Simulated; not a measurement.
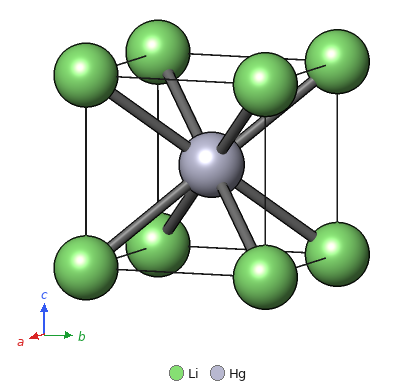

The image is a ball-and-stick drawing of a crystal, viewed slightly off an axis. The outline marks the unit cell. Cell: a = 3.287 Å, b = 3.287 Å, c = 3.287 Å, α = 90.00°, β = 90.00°, γ = 89.14°.

State composition, symmetry and coordination.

Composition: LiHg. Strictly the space group is Cmmm (No. 65, within 0.01 Å). It is a distorted form of a primitive cubic structure, space group Pm-3m (No. 221) within 0.25 Å: caesium chloride (CsCl, B2) type. Cell content 1 Li, 1 Hg; Z = 1. Around each Li lie eight Hg in a cubic arrangement at about 2.8 Å. Around each Hg lie eight Li in a cubic arrangement at about 2.8 Å. The bonds build a three-dimensional framework.

Starting structure: a structure as deposited in the Crystallography Open Database. The cell was then strained or its atoms displaced on purpose. An electronic-structure calculation with the program was run on it.

Run time: the run behind this (2 atoms in its input) needed 17 s on one thread (processor not recorded). The program was a development build.
